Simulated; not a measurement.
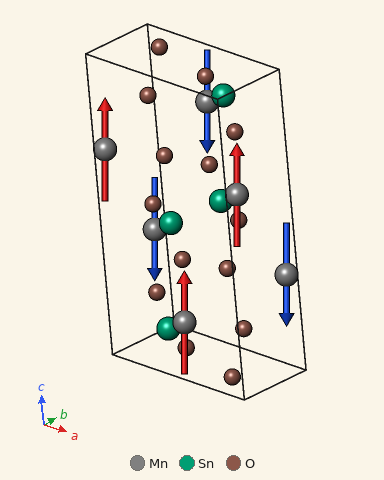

An orthographic spheres-only view of the structure, slightly off an axis. Thin lines show the cell (the run's own, in a reduced setting), with boundary atoms drawn in all their periodic places. Arrows are the site magnetic moments above 0.25 μB (those induced on non-metal atoms are left out); longer means larger, and red and blue are up and down (without spin-orbit coupling the axis itself is arbitrary).

This is the lowest state found for MnSnO$_{3}$. The calculation: unnamed code, DFT, PAW plane waves, PBE+U, with an energy cutoff of 420 eV, k-points about 0.36 Å⁻¹ apart, Fermi-Dirac smearing of 0.1 eV, U_eff = 1.64 eV on Mn d, collinear spins.

**What order do the moments form, and how large are they?**

Antiferromagnetic (within this cell). Site moments: 2 Mn +4.1 μB and 2 Mn −4.1 μB. The net spin moment of the whole cell is 0.0 μB.

Where the cell comes from: a structure as deposited in the Crystallography Open Database, scaled to 97.9 % of the listed volume. No relaxation was applied. It was run through an electronic-structure code as a DFT input.

At this level of theory the cell isn't at rest (compressed, at 10 GPa), so its distances can differ from those at equilibrium, the more so the softer the solid, and its magnetic state may change on relaxation.

Timing: the run behind this (20 atoms in its input) took 56 s of wall time on 4 threads (processor not recorded). The program was a development build.
